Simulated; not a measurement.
## Single-point calculation, with input and output: Si12C13O (part 1 of 2)

- system: Si12C13O (slab, 26 atoms in the cell)
- method: DFT PBE, scalar-relativistic, plane waves, PAW, PAW set soft_1, no spin polarisation

The structure derives from an entry of the Crystallography Open Database. Figures and captions count atoms from 1; the log counts them from 0 in places.

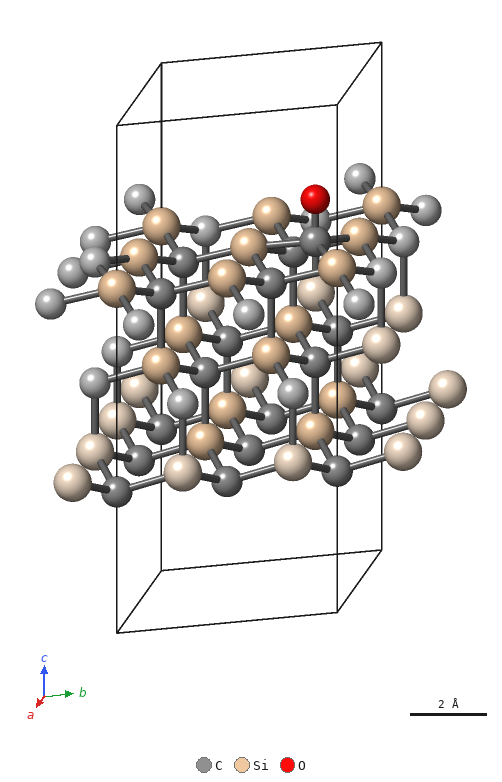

Fig. 1: The input geometry (ball-and-stick view of the cell of the calculation, with the vacuum cut short, seen slightly off an axis; neighbours outside the cell are drawn fainter). An atom can appear more than once, as a periodic image.

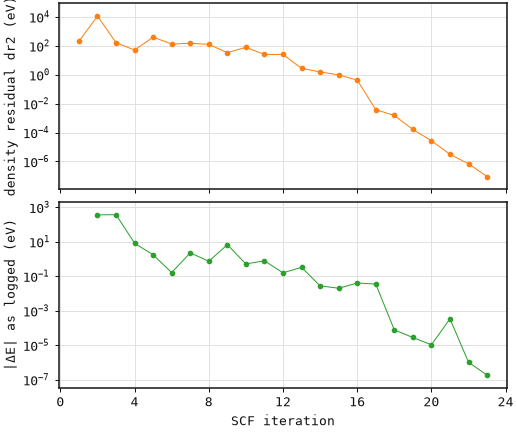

Fig. 2: Convergence of the self-consistent field: density residual dr2 and size of the energy change against the SCF iteration. The residual falls unevenly and jumps up by a factor of two or more 3 times on the way down.

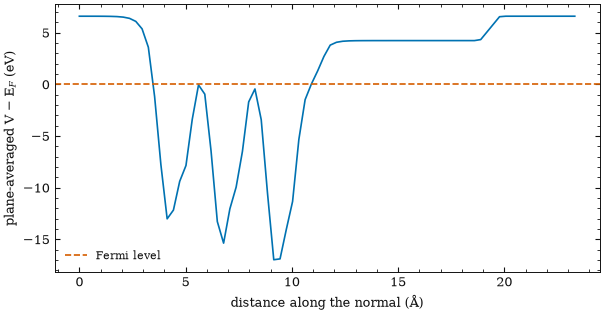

Fig. 3: Plane average of the electrostatic potential energy of an electron across the cell, from the Fermi level. The vacuum level lies 4.24 eV above the Fermi level on the upper side and 6.61 eV on the lower.

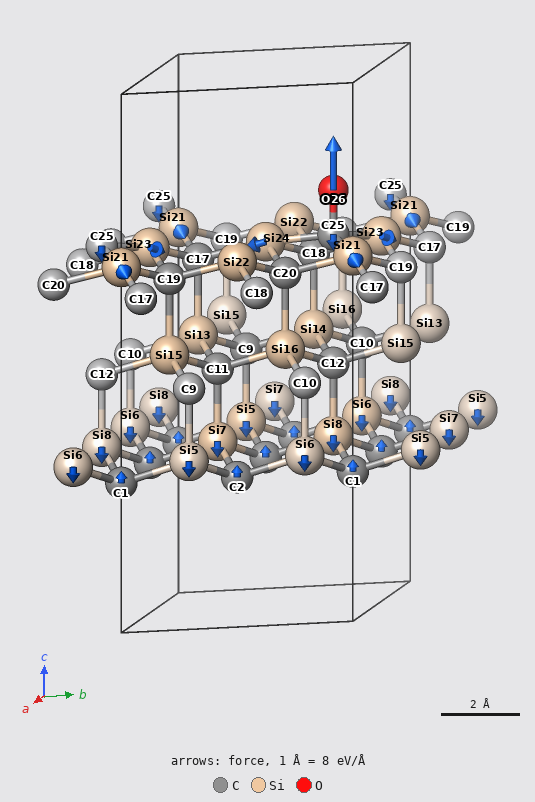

Fig. 4: Forces on the atoms as blue arrows (ball-and-stick view of the cell of the calculation, with the vacuum cut short, seen slightly off an axis; neighbours outside the cell are drawn fainter; atoms are numbered from 1 in the order of the input); the smallest are left out. The largest act on O26 (11.36 eV/Å); Si21, Si23, Si24 (4.89 eV/Å); Si8 (3.55 eV/Å); Si5, Si6, Si7 (3.43 eV/Å), among others. The geometry is not a stationary point of this energy.

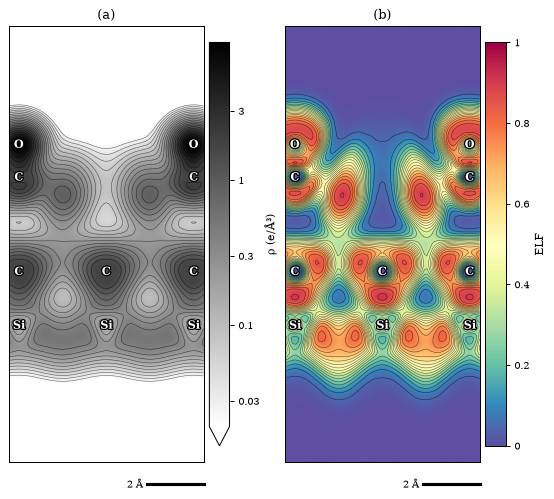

Fig. 5: (a) valence electron density; (b) electron localisation function on the (010) plane of the calculation cell, a cut from vacuum to vacuum. C–O (1.16 Å): the density is about 3.8 e/Å³ at the midpoint; the ELF peaks at about 0.85 between the atoms (inside overlapping PAW spheres, so only a guide); a double or triple bond. The density dies away to nearly zero in the vacuum. In a PAW calculation such maps are meaningful between the atoms, not at the nuclei.

These pictures come from the run below.

Input
```yaml
crystal:
  lattice:
    - [6.1934779796, 0.0, 0.0]
    - [-3.0967389898, 5.3637092681, 0.0]
    - [0.0, 0.0, 23.6133596715]
  atoms:
    - { symbol: C, position: [0.0, 0.0, 0.1693956326] }
    - { symbol: C, position: [0.0, 0.5, 0.1693956326] }
    - { symbol: C, position: [0.5, 0.0, 0.1693956326] }
    - { symbol: C, position: [0.5, 0.5, 0.1693956326] }
    - { symbol: Si, position: [0.1666666667, 0.3333333333, 0.1961651906] }
    - { symbol: Si, position: [0.1666666667, 0.8333333333, 0.1961651906] }
    - { symbol: Si, position: [0.6666666667, 0.3333333333, 0.1961651906] }
    - { symbol: Si, position: [0.6666666667, 0.8333333333, 0.1961651906] }
    - { symbol: C, position: [0.1666666667, 0.3333333333, 0.2764738643] }
    - { symbol: C, position: [0.1666666667, 0.8333333333, 0.2764738643] }
    - { symbol: C, position: [0.6666666667, 0.3333333333, 0.2764738643] }
    - { symbol: C, position: [0.6666666667, 0.8333333333, 0.2764738643] }
    - { symbol: Si, position: [0.3333333333, 0.1666666667, 0.3012081896] }
    - { symbol: Si, position: [0.3333333333, 0.6666666667, 0.3012081896] }
    - { symbol: Si, position: [0.8333333333, 0.1666666667, 0.3012081896] }
    - { symbol: Si, position: [0.8333333333, 0.6666666667, 0.3012081896] }
    - { symbol: C, position: [0.3333333333, 0.1666666667, 0.3851557565] }
    - { symbol: C, position: [0.3333333333, 0.6666666667, 0.3851557565] }
    - { symbol: C, position: [0.8333333333, 0.1666666667, 0.3851557565] }
    - { symbol: C, position: [0.8333333333, 0.6666666667, 0.3851557565] }
    - { symbol: Si, position: [0.0, 0.0, 0.4071152858] }
    - { symbol: Si, position: [0.0, 0.5, 0.4071152858] }
    - { symbol: Si, position: [0.5, 0.0, 0.4071152858] }
    - { symbol: Si, position: [0.5, 0.5, 0.4071152858] }
    - { symbol: C, position: [0.6666666667, 0.8333333333, 0.4181260019] }
    - { symbol: O, position: [0.6666666667, 0.8333333333, 0.4672507354] }
basis:
  ecutwfc: 420
kpoints:
  mp_grid: { grid: [6, 6, 1] }
hamiltonian:
  xc: pbe
  pseudopotentials: { kind: paw, paw: { folder: soft_1 } }
scf:
  occupations: { method: gaussian, width: 0.05 }
output:
  forces: true
  eigenvalues: true
  write_density: true
  write_potential: true
  elf: true
  volumetric_format: npy
efield:
  axis: 3
  dipole_correction: true
  ramp_width: 0.04
```

Command:
```bash
dft run input.yaml --threads 2 --pin off --max-ram 6144MiB --backend cpu --events-out ev --progress --plain --runs-dir out
```

Output
```
Engine: dft, aarch64-unknown-linux-gnu
Pseudopotentials: kind: paw
Pseudopotential: C, paw, valence charge 4, recommended cutoff 420 eV (normal), [file]
Pseudopotential: Si, paw, valence charge 4, recommended cutoff 420 eV (normal), [file]
Pseudopotential: O, paw, valence charge 6, recommended cutoff 420 eV (normal), [file]
Functional definition: PBE
  parameter kappa = 0.804
  parameter beta = 0.06672455060314922
  exchange = pbe_x(kappa = kappa, mu = beta*pi^2/3)
  correlation = pbe_c(beta = beta)
Crystal: 26 atoms, lattice volume = 784.436 Å³
Basis set: ecut = 420 eV, 15373 PW (Γ), exchange–correlation on 90×90×320 points (8 copies of the dense FFT grid, shifted against one another)
Bands: 79, of which v1, the nominal top of the filled ones, is band 53 counted from 1 (52 counted from 0)
Symmetry: 6 space group operations
Space group: P3m1 (ITA 156), of the structure as read, at distance tolerance 9.2e-5 Å
k-points: 7 of 36 (time reversal used)
Non-local potential: C, projectors of the file, l = 0: 2, l = 1: 2, l = 2: 1
Non-local potential: Si, projectors of the file, l = 0: 2, l = 1: 2, l = 2: 1
Non-local potential: O, projectors of the file, l = 0: 2, l = 1: 2, l = 2: 1
PAW form: soft (Blöchl's): semilocal exchange-correlation on the pseudo side does not see the compensation charge
PAW one-centre angular grid: C, 110 points (default); XC on 64 Gauss nodes
PAW one-centre angular grid: Si, 110 points (default); XC on 64 Gauss nodes
PAW one-centre angular grid: O, 110 points (default); XC on 64 Gauss nodes
Initial density: superposition of atomic densities (neutral atoms: chi_scale 0, normalization atom)
Initial wavefunctions: pseudopotential atomic-orbital guess
Functional: x = pbe(κ = 0.804, μ = 0.2195149727645171), c = pbe(β = 0.06672455060314922)
```

Run time: the PBE single point behind this (26 atoms in its input) took 53 s of wall time on 2 threads of Arm Neoverse V2, with a peak memory of 1.2 GiB. The host was shared, so the time is rough. The program was a development build.
